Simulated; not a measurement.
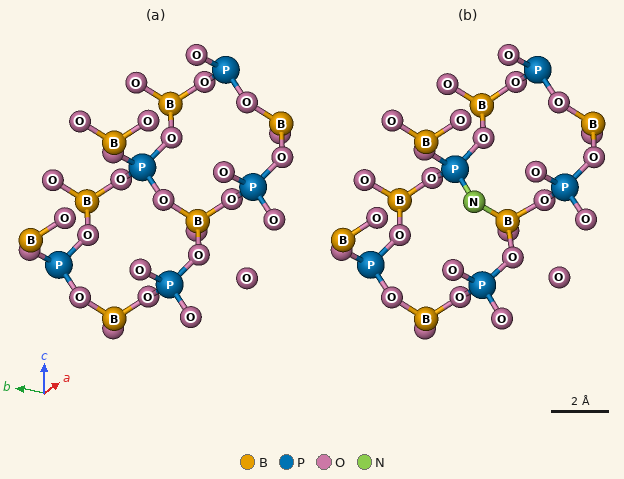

Left: perfect BPO4. Right: the same region with one point defect, after relaxing the atoms in a supercell of 48 sites. A ball-and-stick model of the atoms within 5.4 Å of one point, in a slice 5.0 Å thick across the line of sight, seen from a free direction.

Theory: DFT PBE, scalar-relativistic, plane waves, PAW. Settings: plane-wave cutoff 420 eV; k-point mesh 2 × 2 × 2; occupations gaussian; smearing width 0.01 eV; no spin polarisation. The cell is small and the k-mesh coarse, so the numbers are rough. A uniform background neutralises the charged cell. The axes drawn are those of the host's conventional cell.

> What kind of defect was made?

An oxygen atom is replaced by nitrogen.

The charge state of the cell is −1.

> What does the relaxation do around it?

In the host the O atom has 1 B at 1.47 Å, 1 P at 1.55 Å; the N atom ends with 1 B at 1.43 Å, 1 P at 1.53 Å. Of the host's atoms, an oxygen atom moves furthest from its site, by 0.12 Å. The N atom itself moves about 0.15 Å from where it was put, the exact value depending on how a shift of the host is counted.

Wall time of the runs with 48 atoms in the input, where recorded: PBE single point, 5 s on 4 threads of Intel Xeon 6975P-C (Granite Rapids); PBE relaxation, 3.2 min on 4 threads of Arm Neoverse V1. The times give a sense of scale, and aren't a controlled comparison. The machines were shared, so the times are rough. The program was a development build.
